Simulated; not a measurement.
Consider BaH2.

Input

```
crystal:
  lattice:
    - [6.792, 0.0, 0.0]
    - [0.0, 4.168, 0.0]
    - [0.0, 0.0, 7.858]
  atoms:
    - { symbol: Ba, position: [0.26029, 0.25, 0.88863] }
    - { symbol: Ba, position: [0.23971, 0.75, 0.38863] }
    - { symbol: Ba, position: [0.76029, 0.25, 0.61137] }
    - { symbol: Ba, position: [0.73971, 0.75, 0.11137] }
    - { symbol: H, position: [0.043, 0.25, 0.174] }
    - { symbol: H, position: [0.457, 0.75, 0.674] }
    - { symbol: H, position: [0.543, 0.25, 0.326] }
    - { symbol: H, position: [0.957, 0.75, 0.826] }
    - { symbol: H, position: [0.646, 0.25, 0.9135] }
    - { symbol: H, position: [0.854, 0.75, 0.4135] }
    - { symbol: H, position: [0.146, 0.25, 0.5865] }
    - { symbol: H, position: [0.354, 0.75, 0.0865] }
basis:
  ecutwfc: 420
kpoints:
  mp_grid: { grid: [4, 6, 4] }
hamiltonian:
  xc: pbesol
scf:
  occupations: { method: gaussian, width: 0.02 }
output:
  forces: true
  stress: true
  eigenvalues: true
  write_density: true
  write_potential: true
  elf: true
  volumetric_format: npy
relax:
  adjacent_minimum: "off"
  f_tol: 0.005
  max_steps: 80
  cell: { stress_tol: 0.05 }
```

Launched as:

```sh
dft run input.yaml --threads 4 --pin off --max-ram 10240MiB --backend cpu --events-out ev --progress --plain --runs-dir out
```

Below, planes, directions and counts refer to the conventional cell (a = 6.64 Å, b = 4.11 Å, c = 7.71 Å, α = 90.00°, β = 90.00°, γ = 90.00°).

The fields are those of the run's last geometry, not of the input's.

Space group Pnma.

Level of theory: DFT PBEsol, scalar-relativistic, plane waves, PAW.

Question: What will maps of the valence pseudo-density and electron localisation function show?

Answer: Ba–H (2.55 Å): the density is about 0.3 e/Å³ at the midpoint; the ELF climbs to about 1 towards the hydrogen (a hydride-like H with a filled shell, bound largely ionically).
Ba–H (2.59 Å): ρ is about 0.27 e/Å³ halfway; the ELF climbs to about 1 towards the hydrogen: an ionic contact to a hydride ion.
Ba–H (2.78 Å): ρ at the midpoint is about 0.19 e/Å³; the ELF climbs to about 1 towards the hydrogen; an ionic contact to a hydride ion.

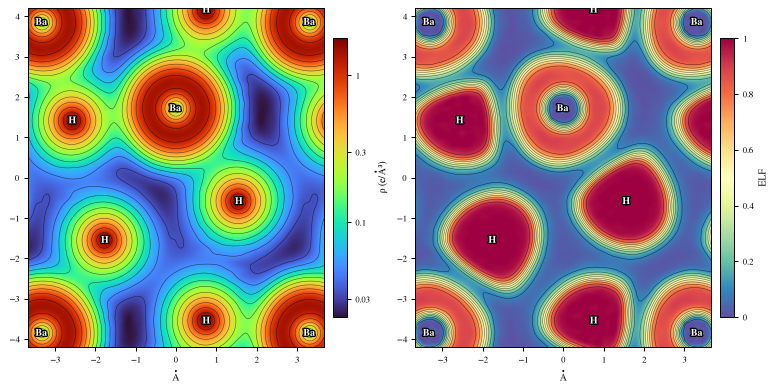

Computed valence pseudo-density and electron localisation function on the (010) plane of the conventional cell, in this order. 

In a PAW calculation such maps are meaningful between the atoms, not at the nuclei.
